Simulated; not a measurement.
```
Hf O
1.0
     4.83830    0.00000    0.00000
     0.00000    4.83830    0.00000
     0.00000    0.00000    3.21999
Hf O
2 4
Direct
  0.00000 0.00000 0.00000
  0.50000 0.50000 0.50000
  0.19495 0.80505 0.50000
  0.30505 0.30505 0.00000
  0.69495 0.69495 0.00000
  0.80505 0.19495 0.50000
```

Space group P4₂/mnm; a cell that goes back to a database of computed crystals (as listed there, or changed since), not necessarily the ambient phase; started from the database structure prototype, which need not be the ambient phase.

Computed with DFT, dielectric-dependent PBE0 (fraction 1/eps_inf of PBE), plane waves, PAW.

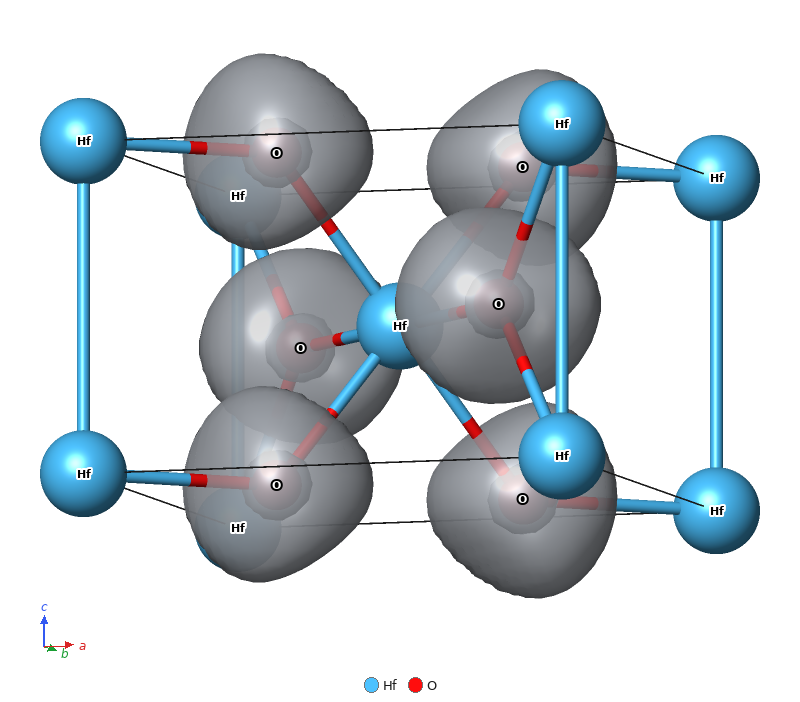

HfO₂. Isosurface of the electron localisation function at 0.65 (grey), seen at an oblique angle. Core shells and regions of very low density are left out. Sticks mark near contacts.

Core electrons are frozen (PAW), and the valence fields are smoothed inside the atomic spheres.

### What do the ELF domains correspond to?

The ELF exceeds this value in four regions wrapped around O (the valence shell of each), counted in one cell of 6 atoms. Regions shared between cells count once.

Values along some short contacts:
Hf–O (2.09 Å): the ELF peaks at about 0.85 in the valence shell of O, 0.6 Å from its nucleus, and drops to about 0.15 between the two atoms (no localised pair shows between them). Hf–Hf (3.22 Å): the ELF is about 0.10 at the midpoint; no shared electron pair shows on this line.

### Metal or insulator at this level of theory?

It is gapped, with a Kohn–Sham gap of 6.0 eV at the computed k-points (the band edges may lie off the mesh, which would make the gap smaller).

Time and hardware: the run behind this (6 atoms in its input) took 74 s of wall time on 4 threads of Arm Neoverse V2, with a peak memory of 1.5 GiB. Launch command: `dft run input.yaml --threads 4 --pin off --max-ram 5529MiB --backend cpu --events-out ev --progress --plain --runs-dir out`. The host was shared with other jobs. The program was a development build.
